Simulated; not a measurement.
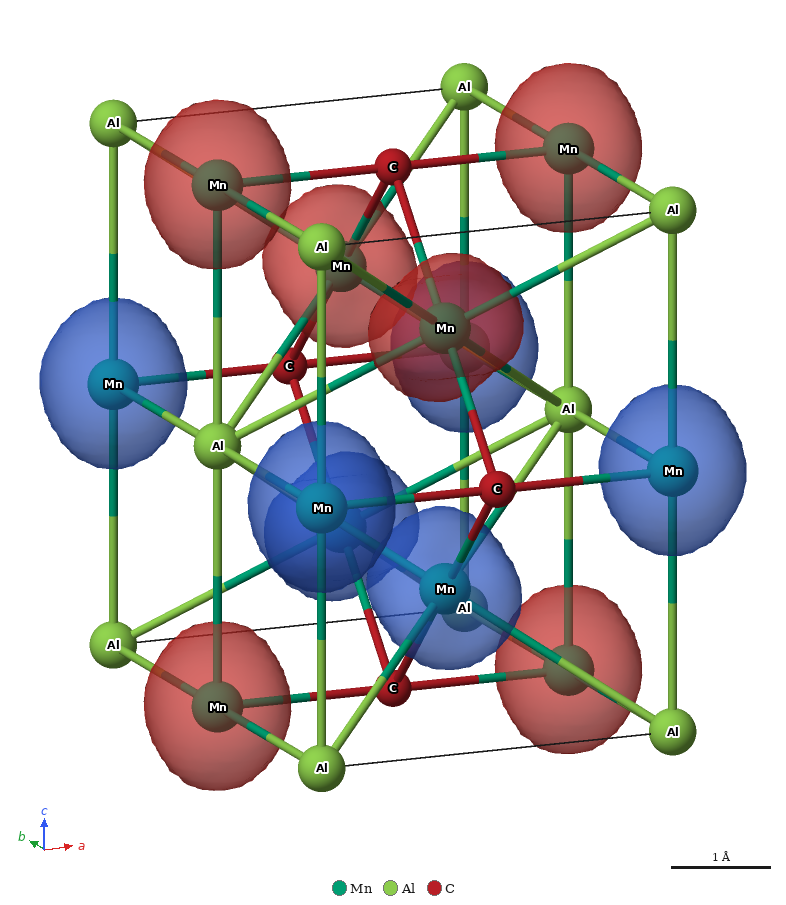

Figure. Mn₃AlC. Isosurfaces of the spin density (up minus down) at +0.2 (blue) and −0.2 e/Å³ (red), seen slightly off an axis. Sticks mark near contacts.

Space group Pm-3m; a structure from a database of computed crystals, not necessarily the ambient phase; computed pressure about −5 GPa in this cell; spin-polarised.

These are results of an electronic-structure code, DFT PBE, scalar-relativistic, plane waves, PAW, not measurements.

Core electrons are frozen (PAW), and the valence fields are smoothed inside the atomic spheres.

```
CELL_PARAMETERS angstrom
3.85218 0.00000 0.00000
0.00000 3.85218 -3.85218
0.00000 3.85218 3.85218
ATOMIC_POSITIONS crystal
Mn 0.00000 0.00000 0.50000
Mn 0.50000 0.25000 0.25000
Mn 0.50000 0.75000 0.25000
Al 0.00000 0.00000 0.00000
C 0.50000 0.00000 0.50000
Mn 0.00000 0.50000 0.00000
Mn 0.50000 0.75000 0.75000
Mn 0.50000 0.25000 0.75000
Al 0.00000 0.50000 0.50000
C 0.50000 0.50000 0.00000
```

**Describe the spin distribution.**

The spin density sits on Mn: +1.8 μB, +1.3 μB (×2), −1.3 μB (×2) and −1.8 μB in one cell of 10 atoms: antiferromagnetic in this solution, which needn't be the ground state, with some nearest magnetic neighbours parallel and some opposed. The cell of the calculation (10 atoms) carries 0.0 μB of net spin moment.

Timing: the PBE single point behind this (10 atoms in its input) needed 1.7 min on one thread of Intel Xeon Platinum 8581C (Emerald Rapids), with a peak memory of 1.2 GiB. Command: `dft run input.yaml --threads 1 --pin off --max-ram 2560MiB --backend cpu --events-out ev --progress --plain --runs-dir out`. The host was shared, so the time is rough. The program was a development build.
